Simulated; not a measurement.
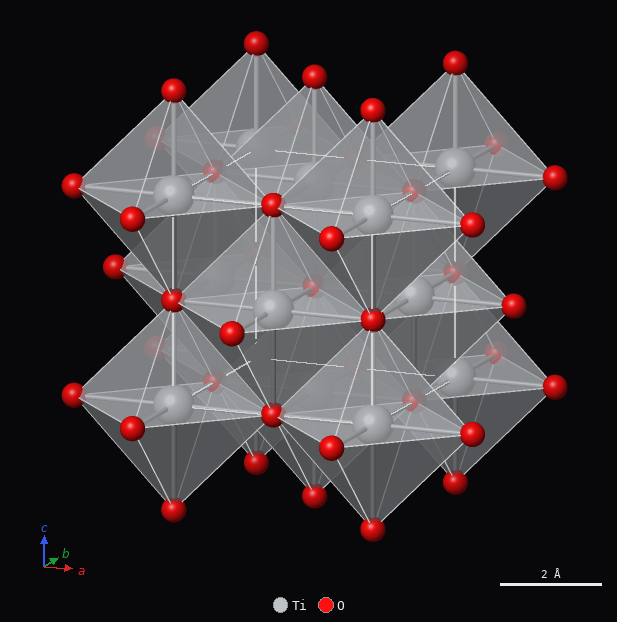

Polyhedral model, viewed slightly off an axis. The conventional unit cell is outlined; an atom on or near a face, edge or corner is repeated at each equivalent position. Some neighbours outside the box are added. Cell: a = 4.293 Å, b = 4.293 Å, c = 4.293 Å, α = 90.00°, β = 90.00°, γ = 90.00°.

State composition, symmetry and coordination.

- Chemical formula TiO.
- The symmetry is that of Fm-3m (No. 225), on a face-centred cubic lattice.
- The arrangement is known as rock salt (NaCl type).
- The cell comprises 4 formula units: 4 Ti, 4 O.
- The polyhedra are TiO6 octahedra; they share corners and edges.
- The Ti atoms are each bonded to six O in an octahedral arrangement at about 2.1 Å. The neighbours of O are six Ti in an octahedral arrangement at about 2.1 Å. Some metal-metal contacts may not be counted.
- The bonds build a three-dimensional framework.

The structure comes from a structure as deposited in the Crystallography Open Database. Earlier steps of the study may have refined or changed the cell and positions. It was run through an electronic-structure code as a DFT input.

Run time: the run behind this (2 atoms in its input) took 47 s of wall time on one thread (processor not recorded). The program was a development build.
